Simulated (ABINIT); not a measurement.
Effective mass calculation of TiO₂ (part 1 of 3)

The run: effective mass calculation of TiO₂ (6 atoms in the cell). Method and program: Kohn-Sham DFT of a periodic cell, PBE, PseudoDojo NC SR PBE v0.4.1 standard, no spin polarisation (ABINIT 10.8.3).

The structure derives from a Materials Project entry.

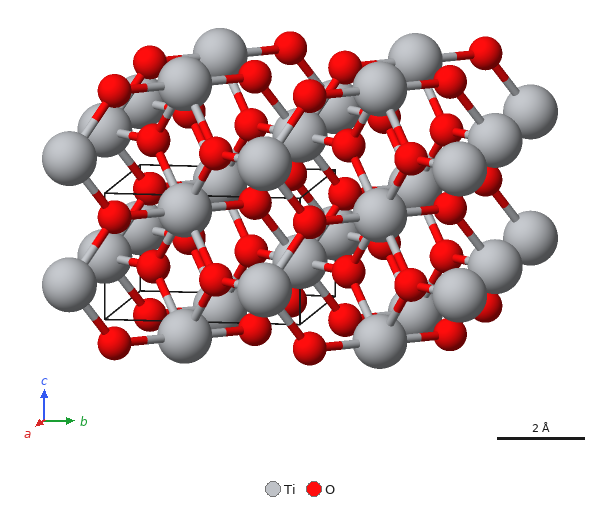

Figure 1. The structure as given in the input (ball-and-stick view of the cell of the calculation, repeated 2 × 2 × 2, seen slightly off an axis). Near neighbours in the crystal (not all of them lie inside the picture): Ti has 6 O at 1.95 to 1.98 Å; O has 3 Ti at 1.95 to 1.98 Å.

Results in brief

| quantity | value |
| --- | --- |
| outcome | converged |
| space group (tolerance 0.01 Å) | P4₂/mnm (136) |
| electrons treated | 48 |
| free energy | −5039.7676 eV |
| Fermi energy of the self-consistent step | 5.626 eV |
| pressure | 1.50 GPa |
| largest force (length of the vector) | 0.020 eV/Å |
| hardware | 1 thread of Intel Xeon @ 2.50GHz (Skylake/Cascade Lake), 32 GiB of memory available, shared host |

Points of doubt noted for this run: cutoff too low for stress.

The input
```
# Datasets
ndtset 3

# Pseudopotentials
pp_dirpath "./"
pseudos "Ti.upf, O.upf"

# Structure
acell 3*1.0
rprim
     8.6924327600     0.0000000000     0.0000000000
     0.0000000000     8.6924327600     0.0000000000
     0.0000000000     0.0000000000     5.5921031727
ntypat 2
znucl 22 8
natom 6
typat 1 1 2 2 2 2
xred
            0.0            0.0            1/2
            1/2            1/2            0.0
   0.3043213200   0.3043213200            1/2
   0.1956786800   0.8043213200            0.0
   0.8043213200   0.1956786800            0.0
   0.6956786800   0.6956786800            1/2

# Plane-wave basis
ecut 35.0

# Exchange and correlation
ixc 11

# Bands and occupations
occopt 1

# SCF cycle
nstep 80
diemac 6.0

# Output
iomode 3
prteig 0
prtebands 0

# Dataset 1: ground state
kptopt1 1
ngkpt1 4 4 6
nshiftk1 1
shiftk1 0.0 0.0 0.0
nband1 24
tolvrs1 1.0e-14
prtden1 1
prtwf1 0

# Datasets 2 and 3: the band edges
kptopt2 0
nkpt2 1
kpt2
  0.0 0.0 0.0
istwfk2 1*1
nband2 30
getden2 1
kptopt3 0
nkpt3 1
kpt3
  0.0 0.0 0.0
istwfk3 1*1
nband3 30
getden3 1

# Dataset 2: bands at fixed density
iscf2 -2
nbdbuf2 2
tolwfr2 1.0e-20
nstep2 200

# Dataset 3: effective masses
iscf3 -3
getwfk3 2
rfelfd3 2
rfdir3 1 1 1
nqpt3 1
qpt3 0.0 0.0 0.0
tolwfr3 1.0e-20
nbdbuf3 2
nstep3 200
efmas3 1
efmas_bands3 24 25
efmas_calc_dirs3 1
efmas_n_dirs3 5
efmas_dirs3
  1 0 0
  0 1 0
  0 0 1
  1 1 0
  1 1 1
efmas_ntheta3 60
prtwf3 0
prtden3 0
prtpot3 0
```

Run as:
```bash
abinit run.abi > log 2>&1
```

The program's output
```
.Version 10.8.3 of ABINIT
 DATASET    1 : space group P4_2/m n m (#136); Bravais tP (primitive tetrag.)
================================================================================
 Values of the parameters that define the memory need for DATASET  1.
     intxc =       0    ionmov =       0      iscf =       7    lmnmax =       6
     lnmax =       6     mgfft =      48  mpssoang =       3    mqgrid =    3001
     natom =       6  nloc_mem =       1    nspden =       1   nspinor =       1
    nsppol =       1      nsym =      16    n1xccc =    2501    ntypat =       2
    occopt =       1   xclevel =       2
       mpw =        4211          nfft =       69120          nkpt =          24
================================================================================
================================================================================

 DATASET    2 : space group P4_2/m n m (#136); Bravais tP (primitive tetrag.)
================================================================================
 Values of the parameters that define the memory need for DATASET  2.
     intxc =       0    ionmov =       0      iscf =      -2    lmnmax =       6
     lnmax =       6     mgfft =      48  mpssoang =       3    mqgrid =    3001
     natom =       6  nloc_mem =       1    nspden =       1   nspinor =       1
    nsppol =       1      nsym =      16    n1xccc =    2501    ntypat =       2
    occopt =       1   xclevel =       2
       mpw =        4163          nfft =       69120          nkpt =           1
================================================================================
================================================================================

 DATASET    3 : space group P4_2/m n m (#136); Bravais tP (primitive tetrag.)
================================================================================
 Values of the parameters that define the memory need for DATASET  3 (RF).
     intxc =       0      iscf =      -3    lmnmax =      18     lnmax =       6
     mgfft =      48  mpssoang =       3    mqgrid =    3001     natom =       6
  nloc_mem =       1    nspden =       1   nspinor =       1    nsppol =       1
      nsym =      16    n1xccc =    2501    ntypat =       2    occopt =       1
   xclevel =       2
      nfft =       69120          nkpt =           1
================================================================================
================================================================================

--------------------------------------------------------------------------------
------------- Echo of variables that govern the present computation ------------
--------------------------------------------------------------------------------
 -outvars: echo values of preprocessed input variables --------
            acell      1.0000000000E+00  1.0000000000E+00  1.0000000000E+00 Bohr
              amu      4.78800000E+01  1.59994000E+01
           diemac      6.00000000E+00
             ecut      3.50000000E+01 Hartree
           getden1          0
           getden2          1
           getden3          1
           getwfk1          0
           getwfk2          0
           getwfk3          2
             iscf1          7
             iscf2         -2
             iscf3         -3
              ixc          11
           jdtset        1    2    3
           kptopt1          1
           kptopt2          0
           kptopt3          0
         kptrlatt        4    0    0      0    4    0      0    0    6
          kptrlen1     3.35526190E+01
          kptrlen2     3.00000000E+01
          kptrlen3     3.00000000E+01
            natom           6
            nband1         24
            nband2         30
            nband3         30
           nbdbuf1          0
           nbdbuf2          2
           nbdbuf3          2
           ndtset           3
            ngfft          48      48      30
             nkpt1         24
             nkpt2          1
             nkpt3          1
             nqpt1          0
             nqpt2          0
             nqpt3          1
            nstep1         80
            nstep2        200
            nstep3        200
             nsym          16
           ntypat           2
        optdriver1          0
        optdriver2          0
        optdriver3          1
           prtden1          1
           prtden2          1
           prtden3          0
        prtebands           0
           prteig           0
            prtwf1          0
            prtwf2          1
            prtwf3          0
           rfelfd1          0
           rfelfd2          0
           rfelfd3          2
            rprim      8.6924327600E+00  0.0000000000E+00  0.0000000000E+00
                       0.0000000000E+00  8.6924327600E+00  0.0000000000E+00
                       0.0000000000E+00  0.0000000000E+00  5.5921031727E+00
           shiftk1     0.00000000E+00  0.00000000E+00  0.00000000E+00
           shiftk2     5.00000000E-01  5.00000000E-01  5.00000000E-01
           shiftk3     5.00000000E-01  5.00000000E-01  5.00000000E-01
          spgroup         136
           tolvrs1     1.00000000E-14
           tolvrs2     0.00000000E+00
           tolvrs3     0.00000000E+00
           tolwfr1     0.00000000E+00
           tolwfr2     1.00000000E-20
           tolwfr3     1.00000000E-20
            typat      1  1  2  2  2  2
           useylm1          0
           useylm2          0
           useylm3          1
           xangst      0.0000000000E+00  0.0000000000E+00  1.4796067790E+00
                       2.2999186604E+00  2.2999186604E+00  0.0000000000E+00
                       1.3998285652E+00  1.3998285652E+00  1.4796067790E+00
                       9.0009009514E-01  3.6997472256E+00  0.0000000000E+00
                       3.6997472256E+00  9.0009009514E-01  0.0000000000E+00
                       3.2000087555E+00  3.2000087555E+00  1.4796067790E+00
            xcart      0.0000000000E+00  0.0000000000E+00  2.7960515864E+00
                       4.3462163800E+00  4.3462163800E+00  0.0000000000E+00
                       2.6452926115E+00  2.6452926115E+00  2.7960515864E+00
                       1.7009237685E+00  6.9915089915E+00  0.0000000000E+00
                       6.9915089915E+00  1.7009237685E+00  0.0000000000E+00
                       6.0471401485E+00  6.0471401485E+00  2.7960515864E+00
             xred      0.0000000000E+00  0.0000000000E+00  5.0000000000E-01
                       5.0000000000E-01  5.0000000000E-01  0.0000000000E+00
                       3.0432132000E-01  3.0432132000E-01  5.0000000000E-01
                       1.9567868000E-01  8.0432132000E-01  0.0000000000E+00
                       8.0432132000E-01  1.9567868000E-01  0.0000000000E+00
                       6.9567868000E-01  6.9567868000E-01  5.0000000000E-01
            znucl       22.00000    8.00000

================================================================================

 chkinp: Checking input parameters for consistency, jdtset=   1.

 chkinp: Checking input parameters for consistency, jdtset=   2.

 chkinp: Checking input parameters for consistency, jdtset=   3.

================================================================================
== DATASET  1 ==================================================================

--- !DatasetInfo
iteration_state: {dtset: 1, }
dimensions: {natom: 6, nkpt: 24, mband: 24, nsppol: 1, nspinor: 1, nspden: 1, mpw: 4211, }
cutoff_energies: {ecut:  35.0, pawecutdg:  -1.0, }
electrons: {nelect:   4.80000000E+01, charge:   0.00000000E+00, occopt:   1.00000000E+00, tsmear:   1.00000000E-02, }
meta: {optdriver: 0, ionmov: 0, optcell: 0, iscf: 7, paral_kgb: 0, }
...

 Exchange-correlation functional for the present dataset will be:
  GGA: Perdew-Burke-Ernzerhof functional - ixc=11
  J.P.Perdew, K.Burke, M.Ernzerhof, PRL 77, 3865 (1996)

 Real(R)+Recip(G) space primitive vectors, cartesian coordinates (Bohr,Bohr^-1):
 R(1)=  8.6924328  0.0000000  0.0000000  G(1)=  0.1150426  0.0000000  0.0000000
 R(2)=  0.0000000  8.6924328  0.0000000  G(2)=  0.0000000  0.1150426  0.0000000
 R(3)=  0.0000000  0.0000000  5.5921032  G(3)=  0.0000000  0.0000000  0.1788236
 Unit cell volume ucvol=  4.2253030E+02 bohr^3
 Angles (23,13,12)=  9.00000000E+01  9.00000000E+01  9.00000000E+01 degrees

 getcut: wavevector=  0.0000  0.0000  0.0000  ngfft=  48  48  30
         ecut(hartree)=     35.000   => boxcut(ratio)=   2.01441

--- Pseudopotential description ------------------------------------------------
- pspini: atom type   1  psp file is ./Ti.upf
  22.00000  12.00000  171031                  znucl, zion, pspdat
12 -101130 2 -1 1586                          pspcod,pspxc,lmax,lloc,mmax
     nproj     2     2     2

- pspini: atom type   2  psp file is ./O.upf
   8.00000   6.00000  171031                  znucl, zion, pspdat
12 -101130 2 -1 936                           pspcod,pspxc,lmax,lloc,mmax
     nproj     2     2     1

   2.59894620E+03                                ecore*ucvol(ha*bohr**3)
--------------------------------------------------------------------------------

================================================================================

--- !BeginCycle
iteration_state: {dtset: 1, }
solver: {iscf: 7, nstep: 80, nline: 4, wfoptalg: 0, }
tolerances: {tolvrs: 1.00E-14, }
...
```
